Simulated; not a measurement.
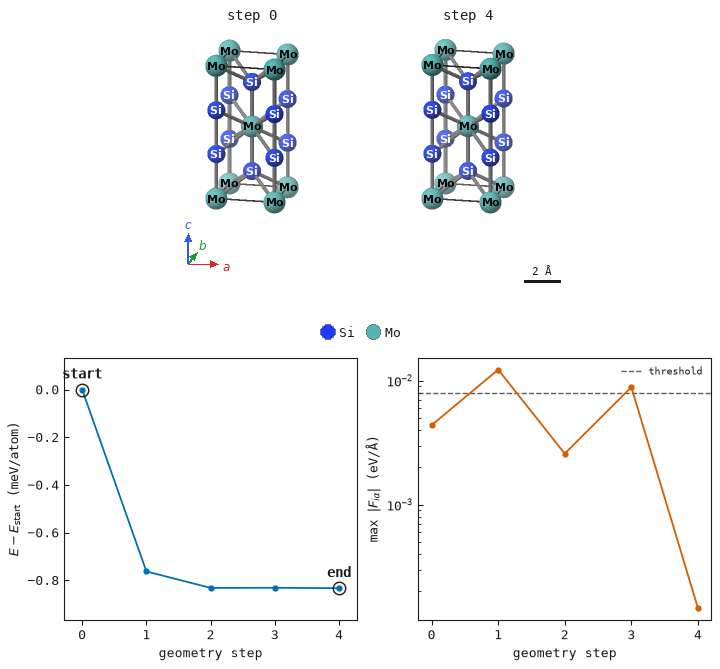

First and last geometry of a relaxation of solid Si$_{2}$Mo (set up in Immm), with the history of the run. A ball-and-stick model of the cell of the calculation, seen slightly off an axis.

Case: uniaxial strain along a of +4.5 %; b, c and atoms relaxed.

Level of theory: DFT r2SCAN, scalar-relativistic, plane waves, PAW.

Input
```yaml
crystal:
  lattice:
    - [3.3458281667, 0.0, 0.0]
    - [0.0, 3.1657297606, 0.0]
    - [0.0, 0.0, 7.7307078733]
  atoms:
    - { symbol: Si, position: [0.0, 0.0, 0.3355191083] }
    - { symbol: Si, position: [0.5, 0.5, 0.1644808917] }
    - { symbol: Si, position: [0.5, 0.5, 0.8355191083] }
    - { symbol: Si, position: [0.0, 0.0, 0.6644808917] }
    - { symbol: Mo, position: [0.0, 0.0, 0.0] }
    - { symbol: Mo, position: [0.5, 0.5, 0.5] }
basis:
  ecutwfc: 500
kpoints:
  mp_grid: { grid: [12, 12, 6] }
hamiltonian:
  xc: r2scan
scf:
  occupations: { method: gaussian, width: 0.1 }
output:
  forces: true
  stress: true
  eigenvalues: true
relax:
  adjacent_minimum: "off"
  f_tol: 0.008
  max_steps: 40
  cell: { stress_tol: 0.015, fix: [a, angles] }
```

Launched with:
```bash
dft run input.yaml --threads 1 --pin off --max-ram 2560MiB --backend cpu --events-out ev --progress --plain --runs-dir out
```

What do the curves and the structures tell?

The run was cut off at its time limit before it had confirmed the relaxation, so the last structure need not be the relaxed one. No atom moves by more than 0.005 Å relative to the cell. The drawn cell changes as follows: a unchanged at 3.346 Å, b 3.166 → 3.169 Å (+0.1 %), c 7.731 → 7.776 Å (+0.6 %); the volume changes by +0.7 %. Near-neighbour distances that change, for instance: Si1–Mo5 2.594 → 2.610 Å, Si1–Si4 2.543 → 2.556 Å, Si1–Mo6 2.631 → 2.635 Å. The space group stays Immm (No. 71). Over 4 geometry steps the energy falls by 0.8 meV per atom. The largest force component goes from 0.0044 to 0.00015 eV/Å. The pressure goes from −3.63 to −5.19 GPa. The run took 4.1 min on 1 thread of Intel(R) Xeon(R) Platinum 8259CL CPU @ 2.50GHz (Skylake/Cascade Lake) (shared host), peak memory 0.88 GiB.
